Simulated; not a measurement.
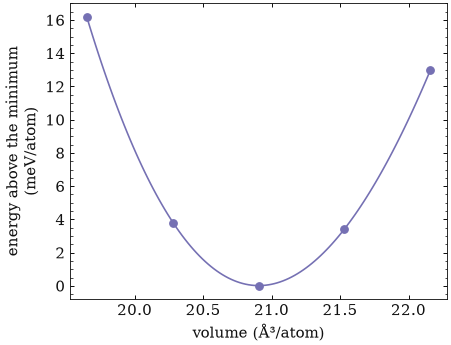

The picture above shows the energy above the minimum against volume.

Computed with an electronic-structure code: third-order Birch-Murnaghan fit to density functional energies at scaled volumes of the given relaxed cell, shape and atoms relaxed at each volume (as far as symmetry leaves them free); energies count from the fitted minimum; plane waves with PAW datasets, Γ-centred k mesh. Level: r2SCAN, no spin polarisation.

**For which of these solids was it computed?**
A. HfO₂, P2_1/c (No. 14)
B. ZrPRu, P-62m (No. 189)
C. Ge, P4_32_12 (No. 96)

C, Ge: energy above the minimum from 0.0 meV/atom to 16.2 meV/atom, V0 20.91 Å³/atom, B0 61.4 GPa. The others give: ZrPRu, energy above the minimum from 0.0 meV/atom to 190.6 meV/atom, V0 15.22 Å³/atom, B0 221 GPa; HfO₂, energy above the minimum from −0.1 meV/atom to 25.0 meV/atom, V0 11.53 Å³/atom, B0 188 GPa.

For Ge, limits of the calculation: a crossing between the sampled k points may be missed.

For HfO₂, limits of the calculation: pressure derivative unusual.

Timing: 17 of the runs behind this (inputs of 9 to 12 atoms) took 3.4 to 7.3 min of wall time each (median 4.3 min), on 2 to 4 threads of Intel Xeon Platinum 8488C (Sapphire Rapids) or Intel Xeon at 2.5 GHz (Skylake/Cascade Lake). The hosts were shared with other jobs. The program was a development build.
